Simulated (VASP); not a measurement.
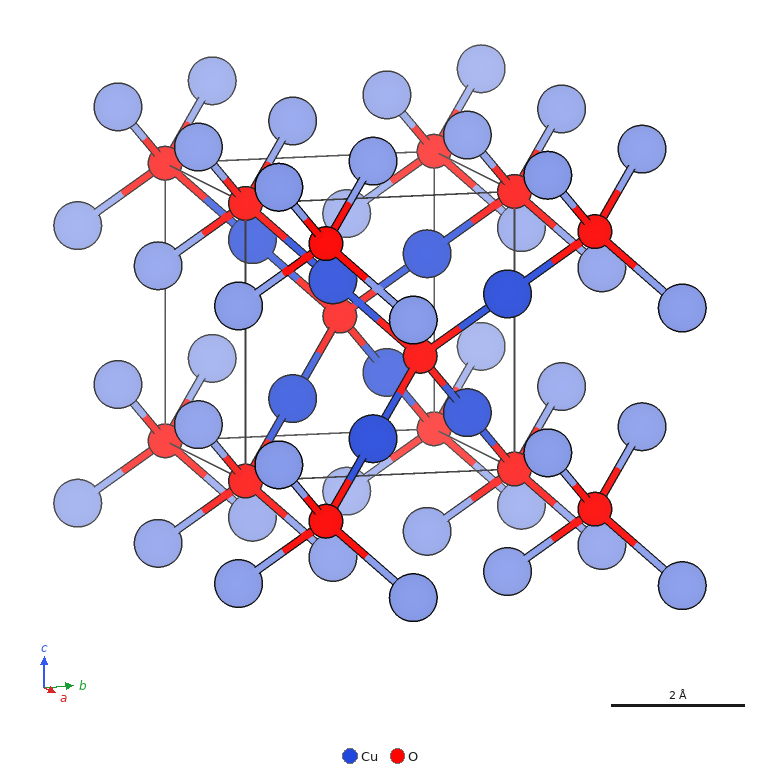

The input geometry (ball-and-stick view of the cell of the calculation, repeated 2 × 1 × 1, seen slightly off an axis; neighbours outside the cell are drawn fainter). An atom can appear more than once, as a periodic image.

Single-point calculation of Cu2O

Cu2O (Pn-3m, 6 atoms in the cell), computed with DFT, plane waves, PAW, settings varied from a PBE run (VASP 6.6.1).

The structure derives from a Materials Project entry. The geometry comes from this level: r2SCAN (a point of a series of strains).

## OSZICAR
```
N       E                     dE             d eps       ncg     rms           ort
DAV:   1     0.538657892648E+03    0.53866E+03   -0.27086E+04   740   0.261E+03
DAV:   2     0.580261993777E+02   -0.48063E+03   -0.45664E+03   740   0.451E+02
DAV:   3    -0.282885472663E+02   -0.86315E+02   -0.82240E+02   740   0.213E+02
DAV:   4    -0.333376398548E+02   -0.50491E+01   -0.49838E+01   740   0.584E+01
DAV:   5    -0.333902996246E+02   -0.52660E-01   -0.52643E-01   740   0.713E+00
SDA:   6    -0.455997363533E+01    0.28830E+02   -0.52643E-01   740   0.266E+03   0.000E+00
CGA:   7    -0.222436314163E+02   -0.17684E+02   -0.19664E+02   740   0.228E+02  -0.196E+02
CGA:   8    -0.260313297566E+02   -0.37877E+01   -0.37831E+01   740   0.362E+01  -0.240E+00
CGA:   9    -0.270006981168E+02   -0.96937E+00   -0.95853E+00   740   0.626E+00   0.109E+00
CGA:  10    -0.272071243563E+02   -0.20643E+00   -0.20562E+00   740   0.123E+00   0.566E-02
CGA:  11    -0.272347192918E+02   -0.27595E-01   -0.27589E-01   740   0.573E-01   0.271E-03
CGA:  12    -0.272429925612E+02   -0.82733E-02   -0.82738E-02   740   0.135E-01   0.527E-04
CGA:  13    -0.272465079646E+02   -0.35154E-02   -0.35153E-02   740   0.140E-02   0.332E-05
CGA:  14    -0.272469366565E+02   -0.42869E-03   -0.42834E-03   740   0.349E-03   0.356E-05
CGA:  15    -0.272470024339E+02   -0.65777E-04   -0.65676E-04   740   0.193E-03  -0.340E-05
CGA:  16    -0.272470432060E+02   -0.40772E-04   -0.40769E-04   740   0.244E-04  -0.238E-05
CGA:  17    -0.272470520554E+02   -0.88493E-05   -0.90294E-05   740   0.540E-05  -0.113E-05
CGA:  18    -0.272470531539E+02   -0.10985E-05   -0.11037E-05   740   0.295E-05   0.302E-06
CGA:  19    -0.272470537934E+02   -0.63956E-06   -0.64241E-06   740   0.462E-06   0.117E-06
CGA:  20    -0.272470539700E+02   -0.17650E-06   -0.17249E-06   740   0.148E-06   0.231E-07
SDA:  21    -0.272470540144E+02   -0.44433E-07   -0.49075E-07   740   0.178E-06  -0.537E-07
   1 F= -.27247054E+02 E0= -.27247054E+02  d E =-.825800E-08
```

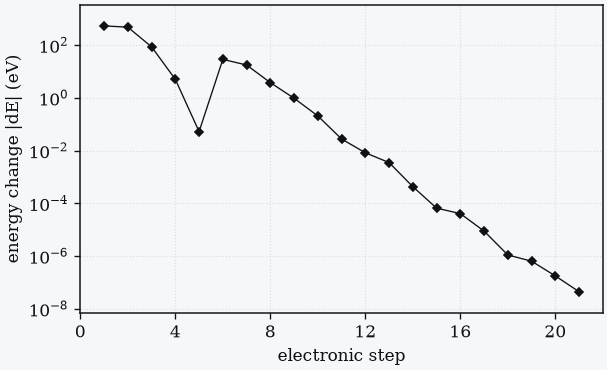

Convergence of the self-consistent field: energy change |dE| against the electronic step. It takes 21 electronic steps. The density is held fixed in the first few steps, and dE rises again when its update begins.

## Parts of OUTCAR
```
k-points           NKPTS =     20   k-points in BZ     NKDIM =     20   number of bands    NBANDS=     37

   NELECT =      56.0000    total number of electrons

   dimension x,y,z NGX =    24 NGY =   24 NGZ =   24
   dimension x,y,z NGXF=    28 NGYF=   28 NGZF=   28

  energy-cutoff  :      520.00
  volume of cell :       76.55
      direct lattice vectors                 reciprocal lattice vectors
     4.246080298  0.000000000  0.000000000     0.235511326  0.000000000  0.000000000
     0.000000000  4.246080298  0.000000000     0.000000000  0.235511326  0.000000000
     0.000000000  0.000000000  4.246080298     0.000000000  0.000000000  0.235511326

 k-points in reciprocal lattice and weights: KPOINTS created by Atomic Simulation Env
   0.00000000  0.00000000  0.00000000       0.005
   0.16666667  0.00000000  0.00000000       0.028
   0.33333333  0.00000000  0.00000000       0.028
   0.50000000  0.00000000  0.00000000       0.014
   0.16666667  0.16666667  0.00000000       0.056
   0.33333333  0.16666667  0.00000000       0.111
   0.50000000  0.16666667  0.00000000       0.056
   0.33333333  0.33333333  0.00000000       0.056
   0.50000000  0.33333333  0.00000000       0.056
   0.50000000  0.50000000  0.00000000       0.014
   0.16666667  0.16666667  0.16666667       0.037
   0.33333333  0.16666667  0.16666667       0.111
   0.50000000  0.16666667  0.16666667       0.056
   0.33333333  0.33333333  0.16666667       0.111
   0.50000000  0.33333333  0.16666667       0.111
   0.50000000  0.50000000  0.16666667       0.028
   0.33333333  0.33333333  0.33333333       0.037
   0.50000000  0.33333333  0.33333333       0.056
   0.50000000  0.50000000  0.33333333       0.028
   0.50000000  0.50000000  0.50000000       0.005

 E-fermi :   5.1798

 k-point     1 :       0.0000    0.0000    0.0000
  band No.  band energies     occupation
      1     -15.3564      2.00000
      2     -14.5989      2.00000
      3      -2.4464      2.00000
      4      -2.4464      2.00000
      5      -2.4464      2.00000
      6      -0.0395      2.00000
      7       0.0228      2.00000
      8       0.0228      2.00000
      9       0.0228      2.00000
     10       1.8154      2.00000
     11       1.8154      2.00000
     12       1.9467      2.00000
     13       1.9467      2.00000
     14       1.9467      2.00000
     15       2.8338      2.00000
     16       2.8338      2.00000
     17       2.9511      2.00000
     18       2.9511      2.00000
     19       2.9511      2.00000
     20       3.0962      2.00000
     21       3.0962      2.00000
     22       3.0962      2.00000
     23       3.2890      2.00000
     24       3.2890      2.00000
     25       3.2890      2.00000
     26       4.8862      2.00000
     27       4.8862      2.00000
     28       4.8862      2.00000
     29       5.4482      0.00000
     30       6.1047      0.00000
     31       6.1047      0.00000
     32      12.8983      0.00000
     33      12.8983      0.00000
     34      12.8987      0.00000
     35      14.2437      0.00000
     36      14.2437      0.00000
     37      14.3043      0.00000

 k-point     2 :       0.1667    0.0000    0.0000
  band No.  band energies     occupation
      1     -15.3046      2.00000
      2     -14.6484      2.00000
      3      -2.3758      2.00000
      4      -2.3427      2.00000
      5      -2.3427      2.00000
      6      -0.5824      2.00000
      7      -0.2428      2.00000
      8      -0.2428      2.00000
      9       0.4233      2.00000
     10       1.8650      2.00000
     11       1.9488      2.00000
     12       1.9773      2.00000
     13       2.1415      2.00000
     14       2.1415      2.00000
     15       2.8220      2.00000
     16       2.8536      2.00000
     17       2.8915      2.00000
     18       2.9891      2.00000
     19       2.9891      2.00000
     20       3.0028      2.00000
     21       3.1528      2.00000
     22       3.1531      2.00000
     23       3.1531      2.00000
     24       3.2669      2.00000
     25       3.2669      2.00000
     26       4.0111      2.00000
     27       4.8174      2.00000
     28       4.8174      2.00000
     29       5.6908      0.00000
     30       6.5448      0.00000
     31       7.0344      0.00000
     32      12.4204      0.00000
     33      12.7653      0.00000
     34      12.7653      0.00000
     35      12.9051      0.00000
     36      13.6564      0.00000
     37      13.6564      0.00000

 k-point     3 :       0.3333    0.0000    0.0000
  band No.  band energies     occupation
      1     -15.1647      2.00000
      2     -14.7854      2.00000
      3      -2.1547      2.00000
      4      -2.0635      2.00000
      5      -2.0635      2.00000
      6      -1.2199      2.00000
      7      -0.7637      2.00000
      8      -0.7637      2.00000
      9       0.8751      2.00000
     10       1.8577      2.00000
     11       2.0169      2.00000
     12       2.2540      2.00000
     13       2.4631      2.00000
     14       2.4631      2.00000
     15       2.6366      2.00000
     16       2.7086      2.00000
     17       2.7952      2.00000
     18       2.9080      2.00000
     19       2.9387      2.00000
     20       2.9387      2.00000
     21       3.0627      2.00000
     22       3.1248      2.00000
     23       3.1915      2.00000
     24       3.1915      2.00000
     25       3.4586      2.00000
     26       3.4586      2.00000
     27       4.6327      2.00000
     28       4.6327      2.00000
     29       6.3487      0.00000
     30       7.6330      0.00000
     31       7.6571      0.00000
     32      10.9208      0.00000
     33      12.5021      0.00000
     34      12.5021      0.00000
     35      12.6048      0.00000
     36      12.8852      0.00000
     37      12.8852      0.00000

 k-point     4 :       0.5000    0.0000    0.0000
  band No.  band energies     occupation
      1     -14.9745      2.00000
      2     -14.9745      2.00000
      3      -1.8237      2.00000
      4      -1.8237      2.00000
      5      -1.7672      2.00000
      6      -1.7672      2.00000
      7      -1.1007      2.00000
      8      -1.1007      2.00000
      9       1.4273      2.00000
     10       1.4273      2.00000
     11       2.2771      2.00000
     12       2.2771      2.00000
     13       2.4738      2.00000
     14       2.4738      2.00000
     15       2.6704      2.00000
     16       2.6704      2.00000
     17       2.8169      2.00000
     18       2.8169      2.00000
     19       2.8235      2.00000
     20       2.8235      2.00000
     21       2.9834      2.00000
     22       2.9834      2.00000
     23       3.1736      2.00000
     24       3.1736      2.00000
     25       3.6708      2.00000
     26       3.6708      2.00000
     27       4.4877      2.00000
     28       4.4877      2.00000
     29       7.1779      0.00000
     30       7.1779      0.00000
     31       9.1246      0.00000
     32       9.1246      0.00000
     33      12.3722      0.00000
     34      12.3726      0.00000
     35      12.5925      0.00000
     36      12.5926      0.00000
     37      14.2340      0.00000

 k-point     5 :       0.1667    0.1667    0.0000
  band No.  band energies     occupation
      1     -15.2589      2.00000
      2     -14.6902      2.00000
      3      -2.4686      2.00000
      4      -2.2558      2.00000
      5      -2.0964      2.00000
      6      -0.9829      2.00000
      7      -0.4307      2.00000
      8      -0.2231      2.00000
      9       0.5485      2.00000
     10       1.9108      2.00000
     11       2.0020      2.00000
     12       2.0605      2.00000
     13       2.1880      2.00000
     14       2.2917      2.00000
     15       2.8101      2.00000
     16       2.8325      2.00000
     17       2.8703      2.00000
     18       2.8993      2.00000
     19       3.0338      2.00000
     20       3.0800      2.00000
     21       3.0986      2.00000
     22       3.1078      2.00000
     23       3.1477      2.00000
     24       3.1983      2.00000
     25       3.2680      2.00000
     26       3.9200      2.00000
     27       4.4619      2.00000
     28       4.7522      2.00000
     29       5.9147      0.00000
     30       7.0488      0.00000
     31       7.4190      0.00000
     32      11.5653      0.00000
     33      11.7190      0.00000
     34      12.6458      0.00000
     35      13.1123      0.00000
     36      13.7080      0.00000
     37      13.8575      0.00000

 [... the levels of 14 k-points are left out ...]

 k-point    20 :       0.5000    0.5000    0.5000
  band No.  band energies     occupation
      1     -15.1721      2.00000
      2     -14.6786      2.00000
      3      -2.3457      2.00000
      4      -2.3457      2.00000
      5      -2.3457      2.00000
      6      -0.8731      2.00000
      7      -0.8731      2.00000
      8      -0.8731      2.00000
      9       1.6090      2.00000
     10       1.6090      2.00000
     11       1.6090      2.00000
     12       2.3234      2.00000
     13       2.3234      2.00000
     14       2.5517      2.00000
     15       2.5517      2.00000
     16       2.5517      2.00000
     17       2.9051      2.00000
     18       2.9051      2.00000
     19       2.9051      2.00000
     20       3.1088      2.00000
     21       3.1088      2.00000
     22       3.1088      2.00000
     23       3.2338      2.00000
     24       3.2338      2.00000
     25       3.8875      2.00000
     26       4.3083      2.00000
     27       4.3083      2.00000
     28       4.3083      2.00000
     29       7.3361      0.00000
     30       7.3361      0.00000
     31       7.3361      0.00000
     32       9.8166      0.00000
     33       9.8166      0.00000
     34       9.8166      0.00000
     35      12.0118      0.00000
     36      12.7142      0.00000
     37      18.8710      0.00000

  Total        2.5612991      2.5612991      2.5612991      0.0000000      0.0000000     -0.0000000
  in kB       53.6051188     53.6051188     53.6051188      0.0000000      0.0000000     -0.0000000
  external PRESSURE =      53.6051188 kB  Pullay stress =       0.0000000 kB

 POSITION                                       TOTAL-FORCE (eV/Angst)
 -----------------------------------------------------------------------------------
      1.06152      1.06152      3.18456         0.000000     -0.000000      0.000000
      3.18456      1.06152      1.06152        -0.000000      0.000000      0.000000
      1.06152      3.18456      1.06152        -0.000000      0.000000      0.000000
      3.18456      3.18456      3.18456         0.000000     -0.000000     -0.000000
      2.12304      2.12304      2.12304         0.000000     -0.000000     -0.000000
      0.00000      0.00000      0.00000         0.000000     -0.000000      0.000000
 -----------------------------------------------------------------------------------
    total drift:                                0.000000      0.000000      0.000000

  FREE ENERGIE OF THE ION-ELECTRON SYSTEM (eV)
  ---------------------------------------------------
  free  energy   TOTEN  =       -27.2470540144 eV

  energy  without entropy=      -27.2470540061  energy(sigma->0) =      -27.24705401
```

This output came from the following input.

## INCAR
```
ENCUT = 520.000000
SIGMA = 0.020000
EDIFF = 1.00e-07
GGA = PE
IBRION = -1
ISIF = 2
ISMEAR = -1
NBANDS = 37
NSW = 0
LASPH = .TRUE.
LCHARG = .FALSE.
LWAVE = .FALSE.
LREAL = .FALSE.
PREC = Low
ALGO = Conjugate
NELM = 85
```

## KPOINTS
```
KPOINTS created by Atomic Simulation Environment
0
Gamma
6 6 6
0 0 0
```

## POSCAR
```
Cu O
 1.0000000000000000
     4.2460802981756025   -0.0000000000000000    0.0000000000000000
    -0.0000000000000000    4.2460802981756025   -0.0000000000000000
    -0.0000000000000000   -0.0000000000000000    4.2460802981756025
 Cu  O
   4   2
Cartesian
  1.0615200745439006  1.0615200745439006  3.1845602236317019
  3.1845602236317019  1.0615200745439006  1.0615200745439006
  1.0615200745439006  3.1845602236317019  1.0615200745439006
  3.1845602236317019  3.1845602236317019  3.1845602236317019
  2.1230401490878013  2.1230401490878013  2.1230401490878013
 -0.0000000000000000  0.0000000000000000  0.0000000000000000
```

Run as:
```bash
mpirun -np 1 vasp_std
```

## Results in brief

```csv
quantity,value
outcome,converged
space group (tolerance 0.01 Å),Pn-3m (224)
electrons treated,56
free energy,−27.2471 eV
Fermi energy,5.180 eV
band gap,0.56 eV
pressure,5.36 GPa
largest force (length of the vector),under 0.001 eV/Å
hardware,"1 CPU thread, shared host"
wall time,36 s
peak memory,0.19 GiB
```

## Notes

Settings chosen away from the usual ones: PREC = Low; ALGO = Conjugate; NELM = 85. These settings are looser than, or depart from, a standard set-up, so the numbers are not reference values for this system.

Hardware used: one MPI rank of Intel Xeon Platinum 8488C. The machine was shared with other jobs.
